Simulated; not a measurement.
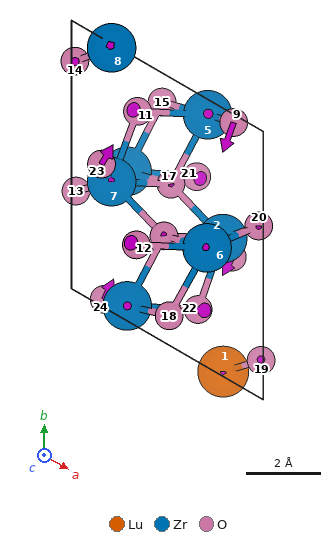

A relaxation of a defect cell of composition LuZr7O16 (cell charge −1). The starting structure is drawn; purple arrows show the displacements, magnified 10 times.

A ball-and-stick model of the cell of the calculation, seen along the c axis.

All numbers below come from DFT PBEsol, scalar-relativistic, plane waves, PAW. Set-up: plane-wave cutoff 420 eV; k-point mesh 2 × 2 × 2; occupations gaussian; smearing width 0.02 eV; mesh shifted by (0.5, 0.5, 0.5); no spin polarisation; atoms relaxed in a fixed cell; force threshold 0.03 eV/Å; at most 40 steps.

### Which element moves most?

Oxygen: up to 0.090 Å, against 0.027 Å for zirconium.

### What happened in the run?

After 4 geometry steps the energy has fallen by 75.1 meV per cell of the calculation. The largest force component goes from 0.87 to 0.0099 eV/Å. An O atom moves most: 0.090 Å roughly along [−1 −3 0]. Largest moves by element: O 0.090 Å, Zr 0.027 Å, Lu 0.010 Å. The lattice vectors keep their values. Among the contacts that change: Zr–Zr 3.410 → 3.442 Å, Zr–Zr 3.342 → 3.312 Å, O–Zr 2.192 → 2.221 Å, O–Zr 2.136 → 2.110 Å.

Limits of the set-up: the periodic images lie only 6.7 Å apart, so the values are limited by the cell's size; the cell is charged, on a uniform background, and energies carry no finite-size correction.

The PBEsol relaxation behind this (24 atoms in its input) needed 13 s of wall time on 8 threads of Intel Xeon Platinum 8581C (Emerald Rapids), with a peak memory of 1.1 GiB. Launch command: `dft run input.yaml --threads 8 --pin off --max-ram 16384MiB --backend cpu --events-out ev --progress --plain --runs-dir out`. The host was shared, so the time is rough. The program was a development build.
